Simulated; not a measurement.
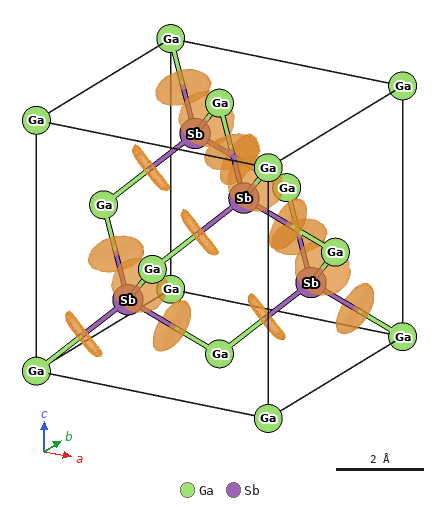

GaSb. Isosurface of the electron localisation function at 0.65 (orange), seen at an oblique angle. Core shells and regions of very low density are left out. Sticks mark near contacts.

Space group F-43m; a cell that goes back to a database of computed crystals (as listed there, or changed since), not necessarily the ambient phase.

These are results of an electronic-structure code, DFT PBE, scalar-relativistic, plane waves, PAW, not measurements.

```
Ga Sb
1.0
     6.17015    0.00000    0.00000
     0.00000    0.00000   -6.17015
     0.00000    6.17015    0.00000
Ga Sb
4 4
Direct
  0.50000 0.50000 0.00000
  0.00000 0.50000 0.50000
  0.00000 0.00000 0.00000
  0.50000 0.00000 0.50000
  0.75000 0.75000 0.25000
  0.25000 0.75000 0.75000
  0.25000 0.25000 0.25000
  0.75000 0.25000 0.75000
```

What do the ELF domains correspond to?

The surface consists of 16 regions between bonded Ga–Sb atoms, counted in one cell of 8 atoms. Any copies at cell faces, edges or corners count once.

Values along some short contacts:
Ga–Sb (2.67 Å): the ELF peaks at about 0.70 between the atoms.

Does the calculation make it a metal, or give it a gap?

It is gapless in this calculation (a metal or semimetal).

Timing: the run behind this (2 atoms in its input) took 52 s of wall time on one thread of Intel Xeon Platinum 8259CL (Skylake/Cascade Lake), with a peak memory of 0.47 GiB. Launch command: `dft run input.yaml --threads 1 --pin off --max-ram 2560MiB --backend cpu --events-out ev --progress --plain --runs-dir out`. The host was shared, so the time is rough. The program was a development build.
